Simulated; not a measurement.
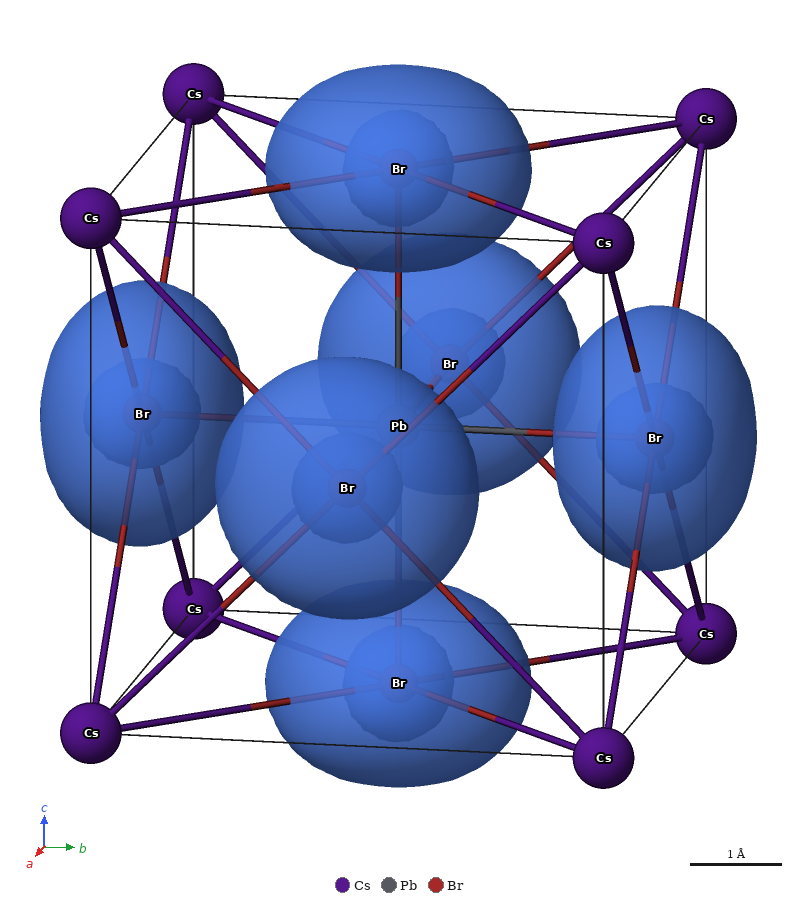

The picture shows: CsPbBr3. Isosurface of the electron localisation function at 0.7 (blue), seen slightly off an axis. Core shells and regions of very low density are left out. Sticks mark near contacts.

Space group P4/mmm; changed on purpose from its base cell (strain -0.015 along x and y, +0.000 along z, atoms carried along).

Computed with DFT PBEsol, scalar-relativistic, plane waves, PAW.

Core electrons are frozen (PAW), and the valence fields are smoothed inside the atomic spheres.

The calculation's input:

```
crystal:
  lattice:
    - [5.78195, 0.0, 0.0]
    - [0.0, 5.78195, 0.0]
    - [0.0, 0.0, 5.87]
  atoms:
    - { symbol: Cs, position: [0.0, 0.0, 0.0] }
    - { symbol: Pb, position: [0.5, 0.5, 0.5] }
    - { symbol: Br, position: [0.0, 0.5, 0.5] }
    - { symbol: Br, position: [0.5, 0.0, 0.5] }
    - { symbol: Br, position: [0.5, 0.5, 0.0] }
basis:
  ecutwfc: 420
kpoints:
  mp_grid: { grid: [6, 6, 6] }
hamiltonian:
  xc: pbesol
scf:
  occupations: { method: gaussian, width: 0.05 }
output:
  forces: true
  stress: true
  eigenvalues: true
  write_density: true
  write_potential: true
  elf: true
  volumetric_format: npy
```

Command:

```sh
dft run input.yaml --threads 1 --pin off --max-ram 2560MiB --backend cpu --events-out ev --progress --plain --runs-dir out
```

Below, planes, directions and counts refer to the conventional cell (a = 5.78 Å, b = 5.78 Å, c = 5.87 Å, α = 90.00°, β = 90.00°, γ = 90.00°).

> Describe the localisation domains.

The surface consists of three regions wrapped around Br (the valence shell of each), counted in one cell of 5 atoms. Any copies at cell faces, edges or corners count once. Along the contacts the grid gives the following. Pb–Br (2.89 Å): the ELF is about 0.25 at the midpoint. Cs–Br (4.09 Å): the ELF is about 0 at the midpoint (an ionic contact with no shared pair).

Run time: the PBEsol single point behind this (5 atoms in its input) took 7.8 s of wall time on one thread of Intel Xeon 6975P-C (Granite Rapids), with a peak memory of 0.53 GiB. The host was shared with other jobs. The program was a development build.
